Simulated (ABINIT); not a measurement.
## Run report: PbO2, optical-spectrum calculation (part 1 of 2)

PbO2 (Fm-3m, 3 atoms in the cell), computed with Kohn-Sham DFT of a periodic cell, LDA, PseudoDojo NC SR LDA v0.4.1 standard, no spin polarisation (ABINIT 10.8.3).

The structure derives from a Materials Project entry.

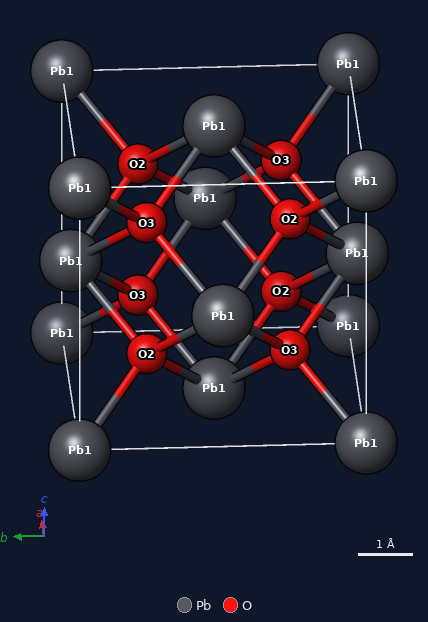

Fig. 1: The structure (ball-and-stick view of the cell 4 times as large as that of the calculation, set on its symmetry axes, seen at an oblique angle; atoms are numbered from 1 in the order of the input). An atom can appear more than once, as a periodic image.

**Key numbers**

| quantity | value |
| --- | --- |
| outcome | converged |
| space group (tolerance 0.01 Å) | Fm-3m (225) |
| electrons treated | 26 |
| free energy | −2808.1206 eV |
| Fermi energy | 3.843 eV |
| pressure | −11.10 GPa |
| largest force (length of the vector) | under 0.001 eV/Å |
| hardware | 1 thread of Arm Neoverse V1, 112 GiB of memory available, shared host |

**Notes**

Points of doubt noted for this run: cutoff too low for stress; no intraband term. Spin–orbit coupling is left out, which matters for Pb. The cell is under a tension of 11.1 GPa at this level, so it is not at its volume of zero pressure.

**Input file**
```
# Datasets
ndtset 3

# Pseudopotentials
pp_dirpath "./"
pseudos "Pb.upf, O.upf"

# Structure
acell 3*1.0
rprim
     0.0000000000     5.1060248709     5.1060248709
     5.1060248709     0.0000000000     5.1060248709
     5.1060248709     5.1060248709     0.0000000000
ntypat 2
znucl 82 8
natom 3
typat 1 2 2
xred
            0.0            0.0            0.0
            3/4            3/4            3/4
            1/4            1/4            1/4

# Plane-wave basis
ecut 35.0

# k points
ngkpt 6 6 6
nshiftk 4
shiftk
     0.5000000000     0.5000000000     0.5000000000
     0.5000000000     0.0000000000     0.0000000000
     0.0000000000     0.5000000000     0.0000000000
     0.0000000000     0.0000000000     0.5000000000
istwfk *1

# Exchange and correlation
ixc 7

# Bands and occupations
occopt 3
tsmear 0.00183747

# SCF cycle
nstep 80

# Output
iomode 3
prteig 0
prtebands 0

# Dataset 1: ground state
nband1 17
tolvrs1 1.0e-12
prtden1 1
prtwf1 0
kptopt1 1

# Dataset 2: empty bands at fixed density
iscf2 -3
getden2 1
nband2 29
nbdbuf2 4
tolwfr2 1.0e-12
nstep2 120
prtden2 0
kptopt2 1

# Dataset 3: wave functions and velocity matrix elements in the full zone
optdriver3 8
wfk_task3 "wfk_optics_fullbz"
getwfk3 2
nband3 25
kptopt3 1
prtevk3 1
inclvkb3 2
```

**File optic.abi**
```
&FILES
 ddkfile_1 = 'runo_DS3_1_EVK.nc',
 ddkfile_2 = 'runo_DS3_2_EVK.nc',
 ddkfile_3 = 'runo_DS3_3_EVK.nc',
 wfkfile = 'runo_DS3_WFK.nc'
/
&PARAMETERS
 broadening = 0.003675,
 domega = 0.002,
 maxomega = 0.8,
 scissor = 0.000000,
 tolerance = 0.002
/
&COMPUTATIONS
 num_lin_comp = 1,
 lin_comp = 11,
 num_nonlin_comp = 0
/
```

Launched with:
```bash
abinit run.abi > log 2>&1
optic optic.abi > optic.log 2>&1
```

**Output**
```
.Version 10.8.3 of ABINIT
 DATASET    1 : space group Fm -3 m (#225); Bravais cF (face-center cubic)
================================================================================
 Values of the parameters that define the memory need for DATASET  1.
     intxc =       0    ionmov =       0      iscf =       7    lmnmax =       6
     lnmax =       6     mgfft =      40  mpssoang =       3    mqgrid =    3001
     natom =       3  nloc_mem =       1    nspden =       1   nspinor =       1
    nsppol =       1      nsym =      48    n1xccc =    2501    ntypat =       2
    occopt =       3   xclevel =       1
       mpw =        2682          nfft =       64000          nkpt =          28
================================================================================
================================================================================

 DATASET    2 : space group Fm -3 m (#225); Bravais cF (face-center cubic)
================================================================================
 Values of the parameters that define the memory need for DATASET  2.
     intxc =       0    ionmov =       0      iscf =      -3    lmnmax =       6
     lnmax =       6     mgfft =      40  mpssoang =       3    mqgrid =    3001
     natom =       3  nloc_mem =       1    nspden =       1   nspinor =       1
    nsppol =       1      nsym =      48    n1xccc =    2501    ntypat =       2
    occopt =       3   xclevel =       1
       mpw =        2682          nfft =       64000          nkpt =          28
================================================================================
================================================================================

 DATASET    3 : space group Fm -3 m (#225); Bravais cF (face-center cubic)
================================================================================
 Values of the parameters that define the memory need for DATASET  3.
     intxc =       0    ionmov =       0      iscf =       7    lmnmax =       6
     lnmax =       6     mgfft =      40  mpssoang =       3    mqgrid =    3001
     natom =       3  nloc_mem =       1    nspden =       1   nspinor =       1
    nsppol =       1      nsym =      48    n1xccc =    2501    ntypat =       2
    occopt =       3   xclevel =       1
       mpw =        2682          nfft =       64000          nkpt =          28
================================================================================
================================================================================

--------------------------------------------------------------------------------
------------- Echo of variables that govern the present computation ------------
--------------------------------------------------------------------------------
 -outvars: echo values of preprocessed input variables --------
            acell      1.0000000000E+00  1.0000000000E+00  1.0000000000E+00 Bohr
              amu      2.07200000E+02  1.59994000E+01
             ecut      3.50000000E+01 Hartree
           getden1          0
           getden2          1
           getden3          0
           getwfk1          0
           getwfk2          0
           getwfk3          2
             iscf1          7
             iscf2         -3
             iscf3          7
              ixc           7
           jdtset        1    2    3
         kptrlatt        6   -6    6     -6    6    6     -6   -6    6
          kptrlen      6.12722985E+01
            natom           3
            nband1         17
            nband2         29
            nband3         25
           nbdbuf1          0
           nbdbuf2          4
           nbdbuf3          0
           ndtset           3
            ngfft          40      40      40
             nkpt          28
            nstep1         80
            nstep2        120
            nstep3         80
             nsym          48
           ntypat           2
           occopt           3
        optdriver1          0
        optdriver2          0
        optdriver3          8
           prtden1          1
           prtden2          0
           prtden3          1
        prtebands           0
           prteig           0
           prtevk1          0
           prtevk2          0
           prtevk3          1
            prtwf1          0
            prtwf2          1
            prtwf3          1
            rprim      0.0000000000E+00  5.1060248709E+00  5.1060248709E+00
                       5.1060248709E+00  0.0000000000E+00  5.1060248709E+00
                       5.1060248709E+00  5.1060248709E+00  0.0000000000E+00
           shiftk      5.00000000E-01  5.00000000E-01  5.00000000E-01
          spgroup         225
           tolvrs1     1.00000000E-12
           tolvrs2     0.00000000E+00
           tolvrs3     0.00000000E+00
           tolwfr1     0.00000000E+00
           tolwfr2     1.00000000E-12
           tolwfr3     0.00000000E+00
           tsmear      1.83747000E-03 Hartree
            typat      1  2  2
         wfk_task1          0
         wfk_task2          0
         wfk_task3          7
           xangst      0.0000000000E+00  0.0000000000E+00  0.0000000000E+00
                       4.0529879972E+00  4.0529879972E+00  4.0529879972E+00
                       1.3509959991E+00  1.3509959991E+00  1.3509959991E+00
            xcart      0.0000000000E+00  0.0000000000E+00  0.0000000000E+00
                       7.6590373063E+00  7.6590373063E+00  7.6590373063E+00
                       2.5530124354E+00  2.5530124354E+00  2.5530124355E+00
             xred      0.0000000000E+00  0.0000000000E+00  0.0000000000E+00
                       7.5000000000E-01  7.5000000000E-01  7.5000000000E-01
                       2.5000000000E-01  2.5000000000E-01  2.5000000000E-01
            znucl       82.00000    8.00000

================================================================================

 chkinp: Checking input parameters for consistency, jdtset=   1.

 chkinp: Checking input parameters for consistency, jdtset=   2.

 chkinp: Checking input parameters for consistency, jdtset=   3.

================================================================================
== DATASET  1 ==================================================================

--- !DatasetInfo
iteration_state: {dtset: 1, }
dimensions: {natom: 3, nkpt: 28, mband: 17, nsppol: 1, nspinor: 1, nspden: 1, mpw: 2682, }
cutoff_energies: {ecut:  35.0, pawecutdg:  -1.0, }
electrons: {nelect:   2.60000000E+01, charge:   0.00000000E+00, occopt:   3.00000000E+00, tsmear:   1.83747000E-03, }
meta: {optdriver: 0, ionmov: 0, optcell: 0, iscf: 7, paral_kgb: 0, }
...

 Exchange-correlation functional for the present dataset will be:
  LDA: Perdew-Wang 92 LSD fit to Ceperley-Alder data - ixc=7
  J.P.Perdew and Y.Wang, PRB 45, 13244 (1992)

 Real(R)+Recip(G) space primitive vectors, cartesian coordinates (Bohr,Bohr^-1):
 R(1)=  0.0000000  5.1060249  5.1060249  G(1)= -0.0979235  0.0979235  0.0979235
 R(2)=  5.1060249  0.0000000  5.1060249  G(2)=  0.0979235 -0.0979235  0.0979235
 R(3)=  5.1060249  5.1060249  0.0000000  G(3)=  0.0979235  0.0979235 -0.0979235
 Unit cell volume ucvol=  2.6624335E+02 bohr^3
 Angles (23,13,12)=  6.00000000E+01  6.00000000E+01  6.00000000E+01 degrees

 getcut: wavevector=  0.0000  0.0000  0.0000  ngfft=  40  40  40
         ecut(hartree)=     35.000   => boxcut(ratio)=   2.08000

--- Pseudopotential description ------------------------------------------------
- pspini: atom type   1  psp file is ./Pb.upf
  82.00000  14.00000  180309                  znucl, zion, pspdat
12 -1012 2 -1 1638                            pspcod,pspxc,lmax,lloc,mmax
     nproj     2     2     2

- pspini: atom type   2  psp file is ./O.upf
   8.00000   6.00000  201201                  znucl, zion, pspdat
12 -1012 2 -1 926                             pspcod,pspxc,lmax,lloc,mmax
     nproj     2     2     1

   1.47400595E+03                                ecore*ucvol(ha*bohr**3)
--------------------------------------------------------------------------------

================================================================================

--- !BeginCycle
iteration_state: {dtset: 1, }
solver: {iscf: 7, nstep: 80, nline: 4, wfoptalg: 0, }
tolerances: {tolvrs: 1.00E-12, }
...

     iter   Etot(hartree)      deltaE(h)  residm     vres2
 ETOT  1  -102.91878871488    -1.029E+02 1.552E-01 7.031E+02
 ETOT  2  -102.99887396022    -8.009E-02 2.572E-02 6.908E+02
 ETOT  3  -103.19363371282    -1.948E-01 7.342E-03 1.104E+01
 ETOT  4  -103.19649184544    -2.858E-03 4.686E-03 1.505E-01
 ETOT  5  -103.19652496290    -3.312E-05 2.093E-03 7.306E-03
 ETOT  6  -103.19652727369    -2.311E-06 3.444E-03 1.721E-05
 ETOT  7  -103.19652727723    -3.540E-09 4.455E-04 1.326E-06
 ETOT  8  -103.19652727743    -1.930E-10 7.335E-04 2.396E-08
 ETOT  9  -103.19652727743    -3.268E-12 6.232E-05 1.718E-10
 ETOT 10  -103.19652727743    -1.137E-12 1.333E-04 7.919E-13

 At SCF step   10       vres2   =  7.92E-13 < tolvrs=  1.00E-12 =>converged.

 Cartesian components of stress tensor (hartree/bohr^3)
  sigma(1 1)=  3.77351787E-04  sigma(3 2)=  0.00000000E+00
  sigma(2 2)=  3.77351787E-04  sigma(3 1)=  0.00000000E+00
  sigma(3 3)=  3.77351787E-04  sigma(2 1)=  0.00000000E+00
```
